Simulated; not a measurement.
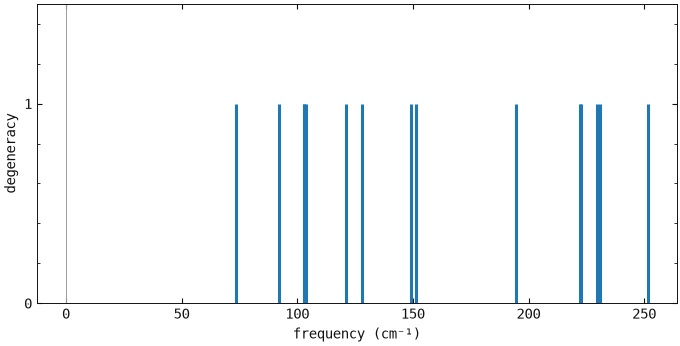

The picture above shows the zone-centre optical phonon frequencies (the three acoustic modes are left out) for Ge₂Pt, space group Pnnm (No. 58).

Starting cell:
```
Ge Pt
1.0
     5.76483    0.00000    0.00000
     0.00000    6.21503    0.00000
     0.00000    0.00000    2.92491
Ge Pt
4 2
Direct
  0.16700 0.62857 0.00000
  0.83300 0.37143 0.00000
  0.33300 0.12857 0.50000
  0.66700 0.87143 0.50000
  0.00000 0.00000 0.00000
  0.50000 0.50000 0.50000
```

Computed with an electronic-structure code: harmonic phonon frequencies at the zone centre with atoms at rest in the given cell, without the long-range term of polar modes, the three translations left out, imaginary frequencies are negative; plane waves with PAW datasets, Γ-centred k mesh. Level: PBEsol, no spin polarisation.

- wave cutoff: 420 eV
- k mesh: 6×6×12
- occupations: Fermi–Dirac
- smearing width: 0.15 eV
- pressure: 0 GPa
- phonon method: linear response

**Are there unstable modes?**

No frequency is imaginary, so the structure is stable to these displacements (zone-boundary modes weren't tested here).

**Where does the highest mode lie?**

The highest mode lies at 251.5 cm⁻¹.

Keep in mind: metal sensitive to the k mesh.

Timing: the PBEsol phonon run behind this needed 6.5 min of wall time on 2 threads of Arm Neoverse V1, with a peak memory of 2.5 GiB. Launch command: `dft run input.yaml --threads 2 --pin off --max-ram 7168MiB --backend cpu --events-out ev --progress --plain --runs-dir out`. The host was shared with other jobs. The program was a development build.
